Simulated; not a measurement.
# Run report: BN, geometry relaxation

BN (F-43m, 2 atoms in the cell), computed with DFT PBE, scalar-relativistic, plane waves, PAW, no spin polarisation.

The structure derives from a Materials Project entry. Figures and captions count atoms from 1; the log counts them from 0 in places.

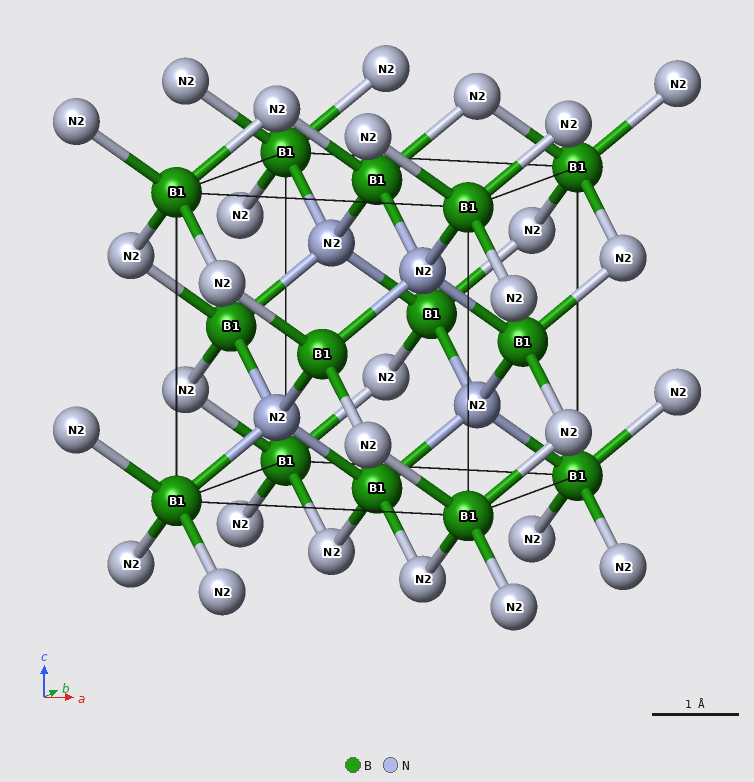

Figure 1. The structure as given in the input (ball-and-stick view of the cell 4 times as large as that of the calculation, set on its symmetry axes, seen slightly off an axis; neighbours outside the cell are drawn fainter; atoms are numbered from 1 in the order of the input). Near neighbours in the crystal (not all of them lie inside the picture): B has 4 N at 1.57 Å; N has 4 B at 1.57 Å.

## Summary

- outcome: converged
- space group (tolerance 0.01 Å): F-43m (216)
- electrons treated: 8
- free energy: −542.2757 eV
- Fermi energy: 13.282 eV
- gap on the k-point mesh: 4.46 eV
- pressure: −0.01 GPa
- final volume: 11.91 Å³
- largest force (length of the vector) at the end: under 0.001 eV/Å
- final cell: a = 2.563 Å, b = 2.563 Å, c = 2.563 Å, α = 60.00°, β = 60.00°, γ = 60.00°
- hardware: 2 threads of Intel Xeon @ 2.50GHz (Skylake/Cascade Lake), 32 GiB of memory available, shared host
- wall time: 2.9 s (CPU time 5.2 s)
- peak memory: 0.33 GiB

## The input
```yaml
crystal:
  lattice:
    - [0.0, 1.813001, 1.813001]
    - [1.813001, 0.0, 1.813001]
    - [1.813001, 1.813001, 0.0]
  atoms:
    - { symbol: B, position: [0.0, 0.0, 0.0] }
    - { symbol: "N", position: [0.75, 0.75, 0.75] }
basis:
  ecutwfc: 420
kpoints:
  mp_grid: { grid: [12, 12, 12] }
hamiltonian:
  xc: pbe
scf:
  occupations: { method: gaussian, width: 0.02 }
output:
  forces: true
  stress: true
  eigenvalues: true
  write_density: true
  write_potential: true
  elf: true
  volumetric_format: npy
relax:
  adjacent_minimum: "off"
  f_tol: 0.005
  max_steps: 80
  cell: { stress_tol: 0.05 }
```

Launched with:
```bash
dft run input.yaml --threads 2 --pin off --max-ram 5120MiB --backend cpu --events-out ev --progress --plain --runs-dir out
```

## The program's output
```
Engine: dft, x86_64-unknown-linux-gnu
Pseudopotentials: kind: paw
Pseudopotential: B, paw, valence charge 3, recommended cutoff 420 eV (normal), B.paw
Pseudopotential: N, paw, valence charge 5, recommended cutoff 420 eV (normal), N.paw
Functional definition: PBE
  parameter kappa = 0.804
  parameter beta = 0.06672455060314922
  exchange = pbe_x(kappa = kappa, mu = beta*pi^2/3)
  correlation = pbe_c(beta = beta)
Crystal: 2 atoms, lattice volume = 11.919 Å³
Basis set: ecut = 420 eV, 259 PW (Γ), exchange–correlation on 36×36×36 points (8 copies of the dense FFT grid, shifted against one another)
Bands: 8, of which v1, the nominal top of the filled ones, is band 4 counted from 1 (3 counted from 0)
Symmetry: 24 space group operations
Space group: F-43m (ITA 216), of the structure as read, at distance tolerance 2.3e-5 Å
k-points: 72 of 1728 (time reversal used)
Non-local potential: B, projectors of the file, l = 0: 2, l = 1: 2, l = 2: 1
Non-local potential: N, projectors of the file, l = 0: 2, l = 1: 2, l = 2: 1
PAW form: soft (Blöchl's): semilocal exchange-correlation on the pseudo side does not see the compensation charge
PAW one-centre angular grid: B, 110 points (default); XC on 64 Gauss nodes
PAW one-centre angular grid: N, 110 points (default); XC on 64 Gauss nodes
Initial density: superposition of atomic densities (neutral atoms: chi_scale 0, normalization atom), corrected by the library's trained network
Initial wavefunctions: pseudopotential atomic-orbital guess
Functional: x = pbe(κ = 0.804, μ = 0.2195149727645171), c = pbe(β = 0.06672455060314922)
SCF iter   1: F=—  HF=-542.275554 eV  |F-HF|=—  |Δ(HF+E_count)|=         —  Δρ=1.60e-3  dr2=1.67e-4  ethr=1.77e-3  ⟨swp⟩=4.9  Hψ=3722  notcnv=0
preconditioner: auto → none  [insulator: Δε(μ)=4.466 eV  Ē_g=19.882 eV  σ=0.020 eV  W_gap=1.00  n_scr=0 (ndim 8)  ℏωp=30.4 eV  f_vac=0.000  D(μ)=0.00/eV (n_scr^D=0)  ε∞_Penn≈3.3]
SCF iter   2: F=—  HF=-542.275676 eV  |F-HF|=—  |Δ(HF+E_count)|=   1.22e-4  Δρ=8.34e-4  dr2=2.36e-5  ethr=2.08e-6  ⟨swp⟩=2.1  Hψ=1430  notcnv=0
SCF iter   3: F=—  HF=-542.275717 eV  |F-HF|=—  |Δ(HF+E_count)|=   4.16e-5  Δρ=3.75e-4  dr2=5.67e-6  ethr=2.95e-7  ⟨swp⟩=2.1  Hψ=818  notcnv=0
iter 4 did not close the SCF: its close was put off for the readings that it lacked (scf_convergence_deferred on its scf_iter line)
SCF iter   4: F=-542.275732 eV  HF=-542.275732 eV  |F-HF|=1.51e-8  |Δ(HF+E_count)|=   1.44e-5  Δρ=2.42e-5  dr2=2.25e-8  ethr=7.08e-8  ⟨swp⟩=2.4  Hψ=842  notcnv=0
iter 5 did not close the SCF: its close was put off for the readings that it lacked (scf_convergence_deferred on its scf_iter line)
SCF iter   5: F=-542.275732 eV  HF=-542.275732 eV  |F-HF|=4.78e-9  |Δ(HF+E_count)|=   1.46e-8  Δρ=8.85e-6  dr2=2.43e-9  ethr=2.81e-10  ⟨swp⟩=1.9  Hψ=706  notcnv=0
SCF iter   6: F=-542.275732 eV  HF=-542.275732 eV  |F-HF|=1.32e-11  |Δ(HF+E_count)|=   5.37e-9  Δρ=4.04e-7  dr2=8.26e-12  ethr=3.04e-11  ⟨swp⟩=4.2  Hψ=2558  notcnv=0
SCF 1 converged in 6 iterations: F = -542.275732 eV  dr2 = 8.26e-12
  greatest PAW one-centre occupation: 0.786 electrons in one spin orbital (limit 2), on the N atom at site 1 (counted from 0), in its partial waves of l = 0
relax step   1: F+E_penalty+E_count = -542.27573164 eV  Δ(F+E_penalty+E_count) = +0.000e0 eV  max|allowed force component| = 3.053e-16 eV/Å  Δτ_max = 0.0000 Å  P = -0.410 GPa  Ω = 11.919 Å³  (6 SCF iters, accepted)
Crystal: 2 atoms, lattice volume = 11.911 Å³
Initial density: handed on by an earlier stage of this run
Initial wavefunctions: those handed on with the density
iter 1 solved again at ethr=3.10e-8 eV; its pass at ethr=3.10e-3 eV (dr2=2.48e-6 eV) is discarded
SCF iter   1: F=—  HF=-542.275793 eV  |F-HF|=—  |Δ(HF+E_count)|=         —  Δρ=1.53e-4  dr2=2.40e-6  ethr=3.10e-8  ⟨swp⟩=1.0  Hψ=4088  notcnv=0
preconditioner: auto → none  [insulator: Δε(μ)=4.463 eV  Ē_g=19.889 eV  σ=0.020 eV  W_gap=1.00  n_scr=0 (ndim 8)  ℏωp=30.4 eV  f_vac=0.000  D(μ)=0.00/eV (n_scr^D=0)  ε∞_Penn≈3.3]
SCF iter   2: F=—  HF=-542.275795 eV  |F-HF|=—  |Δ(HF+E_count)|=   2.57e-6  Δρ=5.72e-5  dr2=2.95e-7  ethr=3.01e-8  ⟨swp⟩=2.4  Hψ=863  notcnv=0
SCF iter   3: F=-542.275795 eV  HF=-542.275795 eV  |F-HF|=8.49e-9  |Δ(HF+E_count)|=   5.39e-8  Δρ=1.99e-5  dr2=4.20e-8  ethr=2.50e-9  ⟨swp⟩=8.0  Hψ=3481  notcnv=0
SCF 2 converged in 3 iterations: F = -542.275795 eV  dr2 = 4.20e-8
relax step   2: F+E_penalty+E_count = -542.27579523 eV  Δ(F+E_penalty+E_count) = -6.359e-5 eV  max|allowed force component| = 6.418e-17 eV/Å  Δτ_max = 0.0000 Å  P = -0.171 GPa  Ω = 11.911 Å³  energy of the carried Pulay correction = +5.001e-5 eV  (3 SCF iters, dr2 threshold 2.00e-7 eV, accepted)
Crystal: 2 atoms, lattice volume = 11.906 Å³
iter 1 solved again at ethr=2.18e-8 eV; its pass at ethr=3.10e-3 eV (dr2=1.74e-6 eV) is discarded
SCF iter   1: F=—  HF=-542.275831 eV  |F-HF|=—  |Δ(HF+E_count)|=         —  Δρ=1.27e-4  dr2=1.70e-6  ethr=2.18e-8  ⟨swp⟩=1.0  Hψ=4091  notcnv=0
preconditioner: auto → none  [insulator: Δε(μ)=4.464 eV  Ē_g=19.896 eV  σ=0.020 eV  W_gap=1.00  n_scr=0 (ndim 8)  ℏωp=30.4 eV  f_vac=0.000  D(μ)=0.00/eV (n_scr^D=0)  ε∞_Penn≈3.3]
SCF iter   2: F=—  HF=-542.275834 eV  |F-HF|=—  |Δ(HF+E_count)|=   2.78e-6  Δρ=4.98e-5  dr2=2.18e-7  ethr=2.12e-8  ⟨swp⟩=2.3  Hψ=869  notcnv=0
SCF iter   3: F=-542.275834 eV  HF=-542.275834 eV  |F-HF|=5.28e-9  |Δ(HF+E_count)|=   2.99e-8  Δρ=1.74e-5  dr2=3.19e-8  ethr=9.13e-10  ⟨swp⟩=7.2  Hψ=2675  notcnv=0
SCF 3 converged in 3 iterations: F = -542.275834 eV  dr2 = 3.19e-8
relax step   3: F+E_penalty+E_count = -542.27583376 eV  Δ(F+E_penalty+E_count) = -3.853e-5 eV  max|allowed force component| = 1.272e-16 eV/Å  Δτ_max = 0.0000 Å  P = +0.001 GPa  Ω = 11.906 Å³  energy of the carried Pulay correction = +8.574e-5 eV  (3 SCF iters, dr2 threshold 7.30e-8 eV, accepted)
Initial wavefunctions: pseudopotential atomic-orbital guess (no wavefunctions were taken with the density)
iter 1 solved again at ethr=5.34e-9 eV; its pass at ethr=3.10e-3 eV (dr2=4.27e-7 eV) is discarded
SCF iter   1: F=—  HF=-542.275682 eV  |F-HF|=—  |Δ(HF+E_count)|=         —  Δρ=2.38e-5  dr2=3.24e-8  ethr=5.34e-9  ⟨swp⟩=3.0  Hψ=5556  notcnv=0
preconditioner: auto → none  [insulator: Δε(μ)=4.463 eV  Ē_g=19.896 eV  σ=0.020 eV  W_gap=1.00  n_scr=0 (ndim 8)  ℏωp=30.4 eV  f_vac=0.000  D(μ)=0.00/eV (n_scr^D=0)  ε∞_Penn≈3.3]
SCF iter   2: F=—  HF=-542.275686 eV  |F-HF|=—  |Δ(HF+E_count)|=   3.19e-6  Δρ=1.20e-5  dr2=6.31e-9  ethr=4.05e-10  ⟨swp⟩=1.0  Hψ=576  notcnv=0
SCF iter   3: F=—  HF=-542.275686 eV  |F-HF|=—  |Δ(HF+E_count)|=   3.95e-9  Δρ=3.61e-6  dr2=1.27e-9  ethr=7.89e-11  ⟨swp⟩=2.1  Hψ=866  notcnv=0
SCF iter   4: F=-542.275686 eV  HF=-542.275686 eV  |F-HF|=1.28e-11  |Δ(HF+E_count)|=  2.53e-10  Δρ=4.89e-7  dr2=7.80e-12  ethr=1.00e-12  ⟨swp⟩=4.0  Hψ=2508  notcnv=0
SCF 4 converged in 4 iterations: F = -542.275686 eV  dr2 = 7.80e-12
relax step   4: F+E_penalty+E_count = -542.27568568 eV  Δ(F+E_penalty+E_count) = +1.481e-4 eV  max|allowed force component| = 2.030e-16 eV/Å  Δτ_max = 0.0000 Å  P = -0.011 GPa  Ω = 11.906 Å³  stress off target by 1.07e-2 GPa  SCF on the basis re-selected at this cell (its energy is not comparable with the rows above)  (4 SCF iters)
```

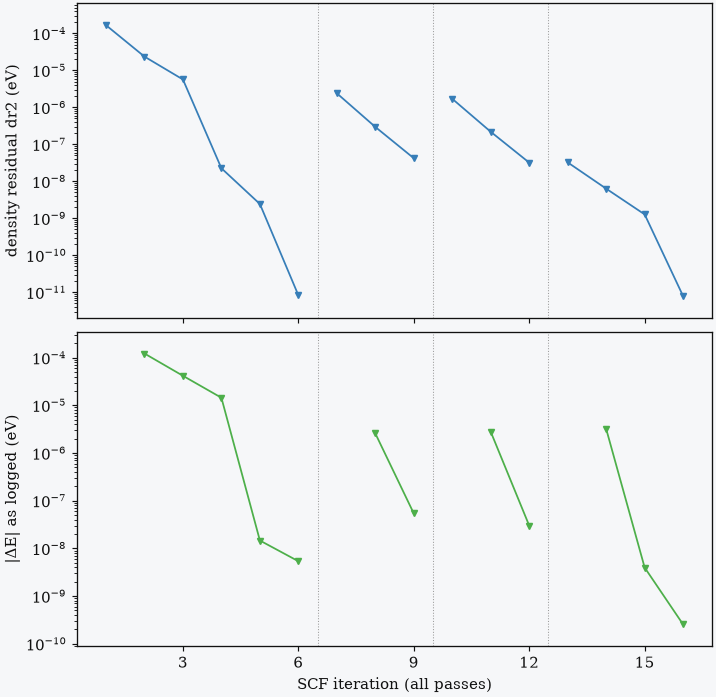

Figure 2. Convergence of the self-consistent field: density residual dr2 and size of the energy change against the SCF iteration. The dotted lines part the SCF passes of the relaxation: geometry steps, rejected trials and re-solves on a re-selected basis. The passes take 6, 3, 3 and 4 iterations.

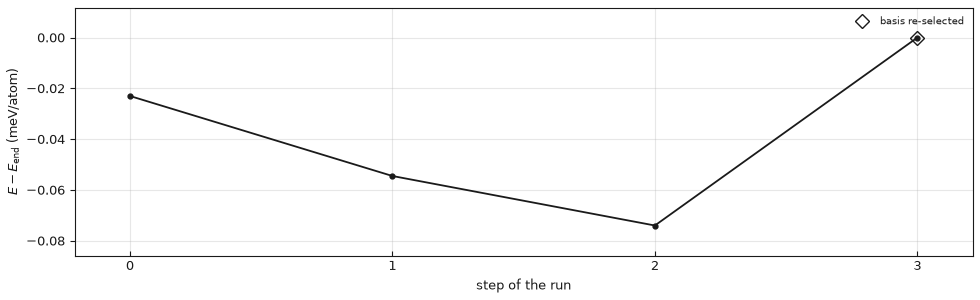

Figure 3. Progress of the relaxation, step by step (the first geometry is step 0 here and step 1 in the log). No atom moves by more than 0.005 Å relative to the cell. The energy falls by 0.1 meV per atom in 2 geometry steps. All forces vanish by symmetry, so only the cell relaxes. The pressure goes from −0.41 to −0.01 GPa. A last SCF at the same geometry on a re-selected plane-wave basis shifts the energy by +0.1 meV per atom.

```
basis re-selected at this cell: Δ(F+E_penalty+E_count) = +1.481e-4 eV, ΔP = -0.012 GPa vs the last step (what re-selecting the basis moved, of the pressure what is left beyond the Pulay correction that the steps carried, after the strain that the cell walked since its last selection, with what the two solves' SCF thresholds leave and, on support functions, any second-order correction that the steps lacked; it is no measure of the basis error at this ecutwfc). This SCF's stress stands 1.07e-2 GPa from its target on what of the cell is left free (relax.cell.stress_tol is 5.00e-2 GPa) and its largest allowed force component is 2.03e-16 eV/Å (relax.f_tol is 5.00e-3 eV/Å): within both
SCF converged after 4 iterations
Free energy (F): -542.275686 eV
Harris-Foulkes:  -542.275686 eV  (|F-HF|=1.28e-11)
Internal energy: -542.275686 eV  (E = F + TS)
E sigma→0 (E₀):  -542.275686 eV
Fermi energy:    13.282127 eV
--- Per-component energies (eV) ---
  E_band       = 25.733816
  E_kinetic    = 185.144070
  E_local      = -176.090775  (includes V_loc(G=0)·N_el)
  E_nonlocal   = 56.514380
  E_hartree    = 49.317004
  E_xc         = -93.330416
  E_vxc        = -116.077805  (∫ρ·V_xc dr)
  E_paw        = -206.404175  (= ΣΔE_a)
  E_vpaw       = -22.390178  (= ΣTr[D̂ρ^β])
  E_aug_tail   = 0.000103  (compensation charges beyond the density's cutoff)
  E_ewald      = -357.425876
  E_smearing   = -0.000000  (= −TS)
  E_closure    = -0.000000  (closes the sum)
  Σ components = -542.275686   (vs F -542.275686, Δ=0.00e0)
--- Forces (eV/Å), atoms counted from 1 ---
  atom   1  B     -0.00000000     0.00000000     0.00000000
  atom   2  N      0.00000000    -0.00000000    -0.00000000
  max |Σ_I F_I| component: 3.90e-16 eV/Å
--- Stress (GPa, compression-positive) ---
       -0.010652      -0.000000      -0.000000
       -0.000000      -0.010652       0.000000
       -0.000000      -0.000000      -0.010652
  P = ⅓ Tr σ = -0.0107 GPa (-0.107 kbar)
--- Band table (eV; the first three rows and the last of 72) ---
  k-point 0: bands = ["-9.0900", "11.0507", "11.0507", "11.0507", "19.8430", "19.8430", "19.8430", "21.2424"]
  k-point 1: bands = ["-8.9220", "10.1444", "10.8722", "10.8722", "20.0355", "20.1142", "20.1142", "21.8179"]
  k-point 2: bands = ["-8.4243", "8.0574", "10.4370", "10.4370", "20.3244", "20.7452", "20.7452", "23.1623"]
  k-point 71: bands = ["-3.2497", "3.4989", "4.1478", "4.6047", "20.6218", "24.2496", "25.5125", "25.5842"]
--- Relaxed structure (3 steps of the walk, 3 accepted, 1 SCFs on fresh bases) ---
  F+E_penalty+E_count = -542.27568568 eV   max|allowed force component| = 2.030e-16 eV/Å   (the final SCF, on the basis selected at the relaxed cell)
  cell:  # Å, volume = 11.9057 Å³
    - [9.87228331373521e-35, 1.8123485118456515, 1.8123485118456515]
    - [1.8123485118456515, -6.369215041119485e-35, 1.8123485118456515]
    - [1.8123485118456515, 1.8123485118456515, 1.6241498354854695e-34]
  atoms:
    - { symbol: B, position: [6.639302544466461e-36, -1.5491705937088392e-35, -9.073713477437486e-35] }
    - { symbol: N, position: [0.7500000000000001, 0.7500000000000001, 0.7500000000000001] }
```

## Trajectory as extended XYZ (Å, eV, eV/Å), 4 frames, from step=1 to step=4
```
2
Lattice="0.0000 1.8130 1.8130 1.8130 0.0000 1.8130 1.8130 1.8130 0.0000" Properties=species:S:1:pos:R:3:forces:R:3 step=1 energy=-542.27573 pressure_GPa=-0.41
B     0.0000    0.0000    0.0000    0.0000   0.0000   0.0000
N     2.7195    2.7195    2.7195    0.0000   0.0000   0.0000
2
Lattice="0.0000 1.8126 1.8126 1.8126 0.0000 1.8126 1.8126 1.8126 0.0000" Properties=species:S:1:pos:R:3:forces:R:3 step=2 energy=-542.27580 pressure_GPa=-0.17
B     0.0000    0.0000    0.0000    0.0000   0.0000   0.0000
N     2.7189    2.7189    2.7189    0.0000   0.0000   0.0000
2
Lattice="0.0000 1.8123 1.8123 1.8123 0.0000 1.8123 1.8123 1.8123 0.0000" Properties=species:S:1:pos:R:3:forces:R:3 step=3 energy=-542.27583 pressure_GPa=0.00
B     0.0000    0.0000    0.0000    0.0000   0.0000   0.0000
N     2.7185    2.7185    2.7185    0.0000   0.0000   0.0000
2
Lattice="0.0000 1.8123 1.8123 1.8123 0.0000 1.8123 1.8123 1.8123 0.0000" Properties=species:S:1:pos:R:3:forces:R:3 step=4 energy=-542.27569 pressure_GPa=-0.01
B     0.0000    0.0000    0.0000    0.0000   0.0000   0.0000
N     2.7185    2.7185    2.7185    0.0000   0.0000   0.0000
```

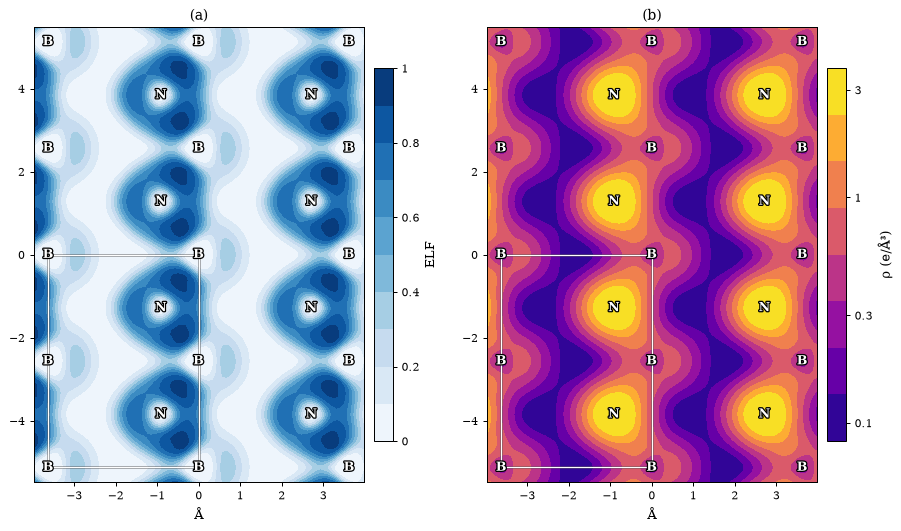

Figure 4. (a) ELF; (b) valence charge density (pseudo) on the (011) plane of the conventional cell. Atoms in the plane: B and N. B–N (1.57 Å): the density is about 1.4 e/Å³ at the midpoint; the ELF peaks at about 0.95 between the atoms (a polar covalent bond). Away from the nuclei the density in this plane falls to 0.08 e/Å³ at its lowest. The plotted fields are those of the smooth pseudo-waves, so they aren't physical inside the PAW spheres.
